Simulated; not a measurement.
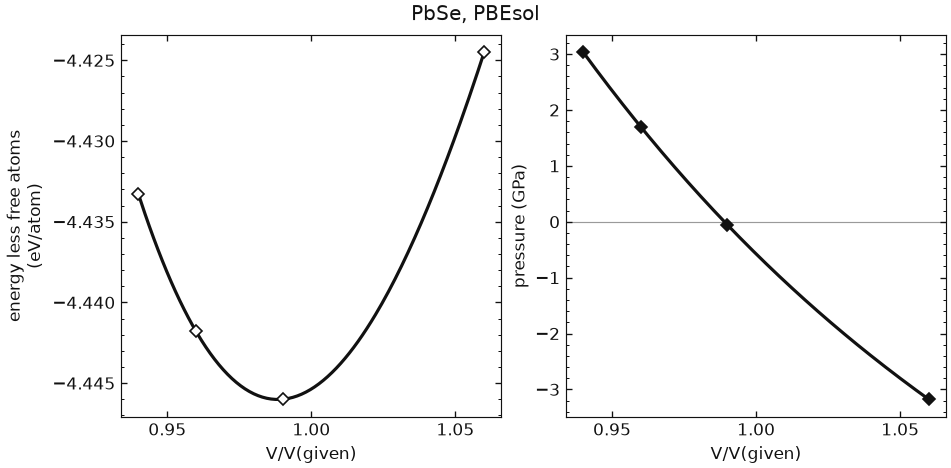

The plot gives the computed energy less free atoms and pressure against V/V(given) for PbSe, space group Fm-3m (No. 225).

Cell as given: a = 4.330 Å, b = 4.330 Å, c = 4.330 Å, α = 60.00°, β = 60.00°, γ = 60.00°; 2 atoms.

Calculation: periodic Kohn-Sham DFT of a crystal at fixed atoms, scaled to the stated factor times the given cell; pressure positive in compression, energy less spherical unpolarised free atoms. Level: PBEsol, no spin-orbit coupling.

- method: all-electron LAPW
- relativity: scalar
- k mesh: 9×9×9
- occupations: Fermi–Dirac
- smearing width: 0.01 eV
- basis error target: 0.25 (meV/atom)
- nucleus: Gaussian

V(given) is 28.71 Å³/atom.

> Where is the energy less free atoms lowest, and are there other minima?

The lowest computed point is at V/V(given) 0.99 (−4.4460 eV/atom), and no other minimum shows among the points.

> What does the pressure do across the range?

It falls from 3.033 GPa at V/V(given) 0.94 to −3.180 GPa at 1.06, and changes sign near 0.99.

Note: no spin-orbit coupling on heavy atoms; small gap, it may come from the mesh.

Run times: 4 timed runs behind this (inputs of 2 atoms) took 15 to 16 s of wall time each, on one thread of Arm Neoverse V2. Launch command: `dft run input.yaml --threads 1 --pin off --max-ram 3072MiB --backend cpu --events-out ev --progress --plain --runs-dir out`. The hosts were shared with other jobs. The program was a development build.
